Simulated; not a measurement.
## Geometry relaxation, with input and output: ZnSe (part 1 of 2)

System: ZnSe (P6₃mc, 12 atoms in the cell).
Method: DFT PBE, scalar-relativistic, plane waves, PAW, no spin polarisation.

The structure derives from a Materials Project entry. It belongs to a series of runs on one base structure; here: 6 of 6 O sites taken by Se, cell and atoms relaxed. Figures and captions count atoms from 1; the log counts them from 0 in places.

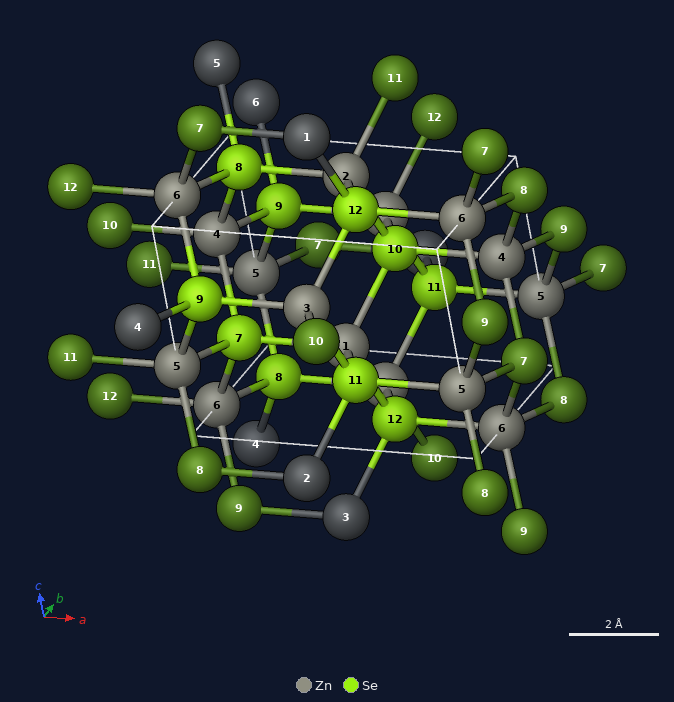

Figure 1. The structure as given in the input (ball-and-stick view of the cell of the calculation, seen slightly off an axis; neighbours outside the cell are drawn fainter; atoms are numbered from 1 in the order of the input). An atom can appear more than once, as a periodic image.

Key numbers:

- outcome: converged
- space group (tolerance 0.01 Å): P6₃mc (186)
- electrons treated: 168
- free energy: −52737.1677 eV
- Fermi energy: 6.914 eV
- gap on the k-point mesh: 1.19 eV
- pressure: −0.04 GPa
- final volume: 283.09 Å³
- largest force (length of the vector) at the end: 0.006 eV/Å
- final cell: a = 6.647 Å, b = 7.013 Å, c = 7.013 Å, α = 120.00°, β = 90.00°, γ = 90.00°
- hardware: 2 threads of AMD EPYC (Zen 3), 32 GiB of memory available, shared host
- wall time: 73 s (CPU time 2.4 min)
- peak memory: 1 GiB

The input:
```yaml
crystal:
  lattice:
    - [0.0, 0.0, -6.6473630437]
    - [-6.0730473333, -3.5062755127, 0.0]
    - [0.0, 7.0125510253, 0.0]
  atoms:
    - { symbol: Zn, position: [0.4969165246, 0.3333333333, 0.3333333333] }
    - { symbol: Zn, position: [0.4969165246, 0.6666666667, 0.0] }
    - { symbol: Zn, position: [0.4969165246, 1.0, 0.6666666667] }
    - { symbol: Zn, position: [0.9969165246, 0.6666666667, 0.6666666667] }
    - { symbol: Zn, position: [0.9969165246, 0.0, 0.3333333333] }
    - { symbol: Zn, position: [0.9969165246, 0.3333333333, 0.0] }
    - { symbol: Se, position: [0.1227734754, 0.3333333333, 0.3333333333] }
    - { symbol: Se, position: [0.1227734754, 0.6666666667, 0.0] }
    - { symbol: Se, position: [0.1227734754, 1.0, 0.6666666667] }
    - { symbol: Se, position: [0.6227734754, 0.6666666667, 0.6666666667] }
    - { symbol: Se, position: [0.6227734754, 0.0, 0.3333333333] }
    - { symbol: Se, position: [0.6227734754, 0.3333333333, 0.0] }
basis:
  ecutwfc: 420
kpoints:
  mp_grid: { grid: [6, 6, 6] }
hamiltonian:
  xc: pbe
scf:
  occupations: { method: gaussian, width: 0.02 }
output:
  forces: true
  stress: true
  eigenvalues: true
relax:
  adjacent_minimum: "off"
  f_tol: 0.015
  max_steps: 60
  cell: { stress_tol: 0.15 }
```

Run as:
```bash
dft run input.yaml --threads 2 --pin off --max-ram 5120MiB --backend cpu --events-out ev --progress --plain --runs-dir out
```

What the program printed:
```
Engine: dft, x86_64-unknown-linux-gnu
Pseudopotentials: kind: paw
Pseudopotential: Zn, paw, valence charge 12, recommended cutoff 420 eV (normal), Zn.paw
Pseudopotential: Se, paw, valence charge 16, recommended cutoff 420 eV (normal), Se.paw
Functional definition: PBE
  parameter kappa = 0.804
  parameter beta = 0.06672455060314922
  exchange = pbe_x(kappa = kappa, mu = beta*pi^2/3)
  correlation = pbe_c(beta = beta)
Crystal: 12 atoms, lattice volume = 283.095 Å³
Basis set: ecut = 420 eV, 5477 PW (Γ), exchange–correlation on 90×96×96 points (8 copies of the dense FFT grid, shifted against one another)
Bands: 101, of which v1, the nominal top of the filled ones, is band 84 counted from 1 (83 counted from 0)
Symmetry: 36 space group operations
Space group: P63mc (ITA 186), of the structure as read, at distance tolerance 6.6e-5 Å
k-points: 28 of 216 (time reversal used)
Non-local potential: Zn, projectors of the file, l = 0: 2, l = 1: 2, l = 2: 3, l = 3: 1
Non-local potential: Se, projectors of the file, l = 0: 2, l = 1: 2, l = 2: 3, l = 3: 1
PAW form: soft (Blöchl's): semilocal exchange-correlation on the pseudo side does not see the compensation charge
PAW one-centre angular grid: Zn, 590 points (default); XC on 64 Gauss nodes
PAW one-centre angular grid: Se, 590 points (default); XC on 64 Gauss nodes
Initial density: superposition of atomic densities (neutral atoms: chi_scale 0, normalization atom), corrected by the library's trained network
Initial wavefunctions: pseudopotential atomic-orbital guess
Functional: x = pbe(κ = 0.804, μ = 0.2195149727645171), c = pbe(β = 0.06672455060314922)
SCF iter   1: F=—  HF=-52737.168013 eV  |F-HF|=—  |Δ(HF+E_count)|=         —  Δρ=7.46e-4  dr2=2.33e-3  ethr=1.77e-3  ⟨swp⟩=6.1  Hψ=11166  notcnv=0  defer=12
preconditioner: auto → Resta (q_TF=auto, 2.501 Å⁻¹)  ε∞=5.5  [insulator: Δε(μ)=1.180 eV  Ē_g=10.823 eV  σ=0.020 eV  W_gap=1.00  n_scr=70 (ndim 8)  ℏωp=22.9 eV  f_vac=0.125  D(μ)=0.00/eV (n_scr^D=0)  ε∞_Penn≈5.5]
SCF iter   2: F=—  HF=-52737.167528 eV  |F-HF|=—  |Δ(HF+E_count)|=   4.85e-4  Δρ=4.66e-4  dr2=9.44e-4  ethr=1.38e-6  ⟨swp⟩=2.0  Hψ=5639  notcnv=0  defer=152
SCF iter   3: F=—  HF=-52737.167817 eV  |F-HF|=—  |Δ(HF+E_count)|=   2.89e-4  Δρ=3.35e-4  dr2=1.74e-4  ethr=5.62e-7  ⟨swp⟩=2.0  Hψ=4953  notcnv=0  defer=152
SCF iter   4: F=—  HF=-52737.167614 eV  |F-HF|=—  |Δ(HF+E_count)|=   2.03e-4  Δρ=1.02e-4  dr2=3.15e-5  ethr=1.04e-7  ⟨swp⟩=2.0  Hψ=4875  notcnv=0  defer=152
SCF iter   5: F=—  HF=-52737.167678 eV  |F-HF|=—  |Δ(HF+E_count)|=   6.41e-5  Δρ=7.81e-5  dr2=1.83e-5  ethr=1.87e-8  ⟨swp⟩=2.0  Hψ=4875  notcnv=0  defer=152
SCF iter   6: F=—  HF=-52737.167672 eV  |F-HF|=—  |Δ(HF+E_count)|=   5.71e-6  Δρ=2.13e-5  dr2=2.56e-6  ethr=1.09e-8  ⟨swp⟩=2.0  Hψ=4875  notcnv=0  defer=152
SCF iter   7: F=—  HF=-52737.167675 eV  |F-HF|=—  |Δ(HF+E_count)|=   2.47e-6  Δρ=6.97e-6  dr2=1.82e-7  ethr=1.52e-9  ⟨swp⟩=2.0  Hψ=4875  notcnv=0  defer=152
SCF iter   8: F=-52737.167675 eV  HF=-52737.167675 eV  |F-HF|=1.08e-8  |Δ(HF+E_count)|=   1.87e-7  Δρ=1.38e-6  dr2=7.00e-9  ethr=5.95e-11  ⟨swp⟩=8.6  Hψ=12990  notcnv=0
SCF 1 converged in 8 iterations: F = -52737.167675 eV  dr2 = 7.00e-9
  greatest PAW one-centre occupation: 1.000 electrons in one spin orbital (limit 2), on the Se atom at site 11 (counted from 0), in its partial waves of l = 2
relax step   1: F+E_penalty+E_count = -52737.16767505 eV  Δ(F+E_penalty+E_count) = +0.000e0 eV  max|allowed force component| = 5.511e-3 eV/Å  Δτ_max = 0.0000 Å  P = -0.036 GPa  Ω = 283.095 Å³  (8 SCF iters, dr2 threshold 1.00e-7 eV, accepted)
Initial density: handed on by an earlier stage of this run
Initial wavefunctions: pseudopotential atomic-orbital guess (no wavefunctions were taken with the density)
iter 1 solved again at ethr=4.01e-8 eV; its pass at ethr=3.10e-3 eV (dr2=6.74e-5 eV) is discarded
SCF iter   1: F=—  HF=-52737.167608 eV  |F-HF|=—  |Δ(HF+E_count)|=         —  Δρ=1.54e-6  dr2=8.09e-9  ethr=4.01e-8  ⟨swp⟩=3.1  Hψ=19744  notcnv=0
eigensolver tolerance schedule: the retry pair's looser diagonalisation over-reported the residual by 8323.09 of it (diagonalisation noise at 0.12 of the residual, at the tolerance the schedule requests for it); recorded, not acted on — ethr = c·dr2/N_el stays at c = 1.0e-1
preconditioner: auto → Resta (q_TF=auto, 2.501 Å⁻¹)  ε∞=5.5  [insulator: Δε(μ)=1.187 eV  Ē_g=10.819 eV  σ=0.020 eV  W_gap=1.00  n_scr=70 (ndim 8)  ℏωp=22.9 eV  f_vac=0.122  D(μ)=0.00/eV (n_scr^D=0)  ε∞_Penn≈5.5]
SCF iter   2: F=—  HF=-52737.167675 eV  |F-HF|=—  |Δ(HF+E_count)|=   6.66e-5  Δρ=8.47e-7  dr2=3.43e-9  ethr=4.82e-12  ⟨swp⟩=2.3  Hψ=5206  notcnv=0
SCF iter   3: F=—  HF=-52737.167675 eV  |F-HF|=—  |Δ(HF+E_count)|=   3.94e-9  Δρ=6.36e-7  dr2=1.76e-9  ethr=2.04e-12  ⟨swp⟩=2.0  Hψ=4052  notcnv=0
SCF iter   4: F=-52737.167675 eV  HF=-52737.167675 eV  |F-HF|=4.37e-10  |Δ(HF+E_count)|=   4.35e-9  Δρ=4.02e-7  dr2=3.96e-10  ethr=1.00e-12  ⟨swp⟩=4.2  Hψ=10201  notcnv=0
SCF 2 converged in 4 iterations: F = -52737.167675 eV  dr2 = 3.96e-10
relax step   2: F+E_penalty+E_count = -52737.16767505 eV  Δ(F+E_penalty+E_count) = -2.758e-9 eV  max|allowed force component| = 5.513e-3 eV/Å  Δτ_max = 0.0000 Å  P = -0.036 GPa  Ω = 283.095 Å³  stress off target by 5.14e-2 GPa  SCF on the basis re-selected at this cell (its energy is not comparable with the rows above)  (4 SCF iters)
```

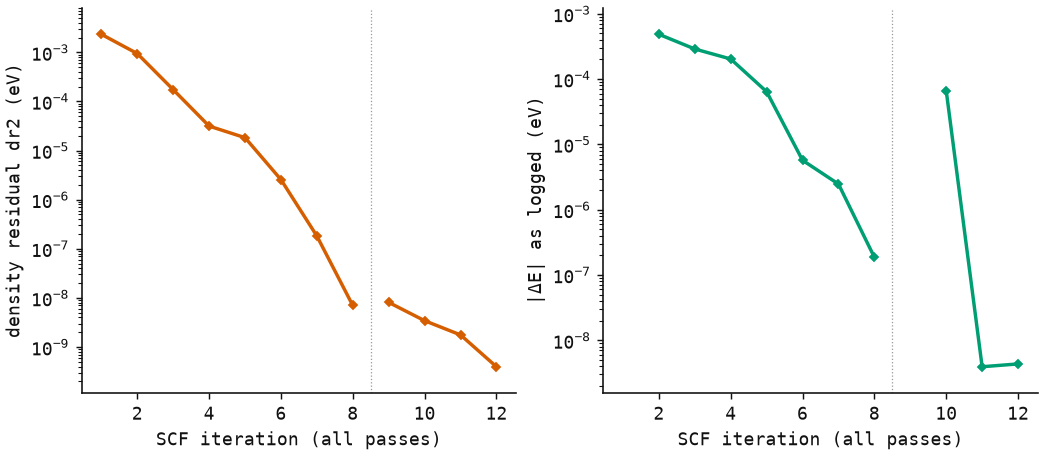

Figure 2. Convergence of the self-consistent field: density residual dr2 and size of the energy change against the SCF iteration. The dotted lines part the SCF passes of the relaxation: geometry steps, rejected trials and re-solves on a re-selected basis. The passes take 8 and 4 iterations.

```
basis re-selected at this cell: Δ(F+E_penalty+E_count) = -2.758e-9 eV, ΔP = +0.000 GPa vs the last step (what re-selecting the basis moved, of the pressure what is left beyond the Pulay correction that the steps carried, after the strain that the cell walked since its last selection, with what the two solves' SCF thresholds leave and, on support functions, any second-order correction that the steps lacked; it is no measure of the basis error at this ecutwfc). This SCF's stress stands 5.14e-2 GPa from its target on what of the cell is left free (relax.cell.stress_tol is 1.50e-1 GPa) and its largest allowed force component is 5.51e-3 eV/Å (relax.f_tol is 1.50e-2 eV/Å): within both
SCF converged after 4 iterations
Free energy (F): -52737.167675 eV
Harris-Foulkes:  -52737.167675 eV  (|F-HF|=4.37e-10)
Internal energy: -52737.167675 eV  (E = F + TS)
E sigma→0 (E₀):  -52737.167675 eV
Fermi energy:    6.913943 eV
--- Per-component energies (eV) ---
  E_band       = -2353.146307
  E_kinetic    = 1496.000106
  E_local      = -26713.242067  (includes V_loc(G=0)·N_el)
  E_nonlocal   = 112.483339
  E_hartree    = 12361.706434
  E_xc         = -1446.052702
  E_vxc        = -897.777380  (∫ρ·V_xc dr)
  E_paw        = -22439.002164  (= ΣΔE_a)
  E_vpaw       = -1074.019550  (= ΣTr[D̂ρ^β])
  E_aug_tail   = -0.005508  (compensation charges beyond the density's cutoff)
  E_ewald      = -16109.055112
  E_smearing   = -0.000000  (= −TS)
  E_closure    = 0.000000  (closes the sum)
  Σ components = -52737.167675   (vs F -52737.167675, Δ=0.00e0)
--- Forces (eV/Å), atoms counted from 1 ---
  atom   1  Zn    -0.00000000    -0.00000000    -0.00551257
  atom   2  Zn    -0.00000000    -0.00000000    -0.00551257
  atom   3  Zn    -0.00000000    -0.00000000    -0.00551257
  atom   4  Zn     0.00000000     0.00000000    -0.00551257
  atom   5  Zn     0.00000000     0.00000000    -0.00551257
  atom   6  Zn     0.00000000     0.00000000    -0.00551257
  atom   7  Se    -0.00000000    -0.00000000     0.00551256
  atom   8  Se    -0.00000000    -0.00000000     0.00551256
  atom   9  Se    -0.00000000    -0.00000000     0.00551256
  atom  10  Se     0.00000000     0.00000000     0.00551256
  atom  11  Se     0.00000000     0.00000000     0.00551256
  atom  12  Se     0.00000000     0.00000000     0.00551256
  max |Σ_I F_I| component: 8.69e-8 eV/Å
--- Stress (GPa, compression-positive) ---
       -0.051371      -0.000000       0.000000
       -0.000000      -0.051371      -0.000000
        0.000000      -0.000000      -0.005936
  P = ⅓ Tr σ = -0.0362 GPa (-0.362 kbar)
--- Band table (eV; the first three rows and the last of 28) ---
```
